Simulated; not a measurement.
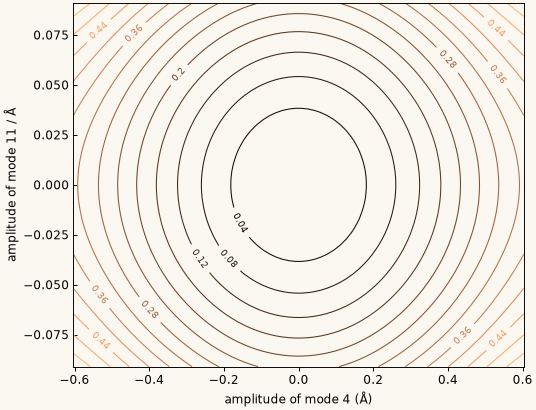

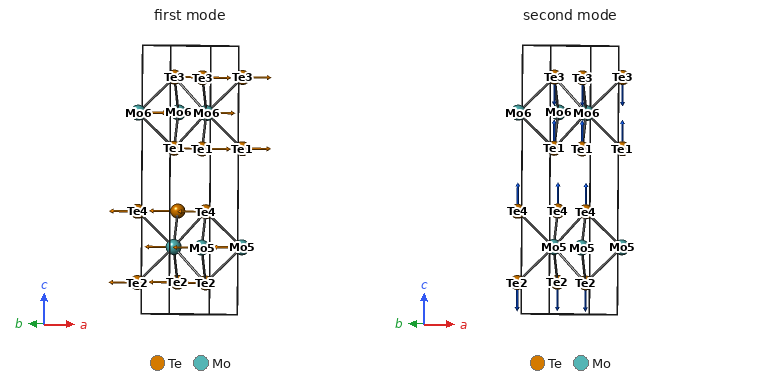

Energy landscape of Te2Mo (P6_3/mmc, No. 194; 6 atoms in the cell). 
- The energy is mapped over two normal modes frozen in (zone-centre modes of the 6-atom cell of this scan).
- Coordinates scanned: (1) amplitude of mode 4 (31 cm⁻¹), largest displacement; (2) amplitude of mode 11 (170 cm⁻¹), largest displacement.
- Nothing is relaxed (the cell and all other modes fixed).
- The grid has 9 × 9 points; 25 points were computed and 56 follow by symmetry.
- Points are written as (first, second).
- Energies: eV per cell, counted from the lowest grid point.
- The calculation used DFT PBE+D3(BJ), scalar-relativistic, plane waves, PAW. Settings: cutoff 420 eV, k-mesh 9×9×2 in the order of the run's cell vectors, gaussian smearing 0.05 eV, no spin polarisation.

The picture shows contour lines labelled in eV. Between grid points the surface is interpolated. The second picture is the structure at the lowest point

Summarise what can be read from the map.

Answer. The lowest grid point is at (0.000 Å, 0.000 Å). No other kind of well shows on this grid. The highest grid point, (−0.603 Å, −0.091 Å), lies 0.551 eV above the lowest. The gap on the k-mesh is 0.7 eV at the lowest point and runs from 0.4 to 0.7 eV over the map.

Each point was launched as `dft run input.yaml --threads 2 --pin off --max-ram 4096MiB --backend cpu --events-out ev --progress --plain --runs-dir out`. The whole map (25 points run) took 8.9 min on 2 threads of Arm Neoverse V2 (shared host).

PAW datasets: the set soft_1.
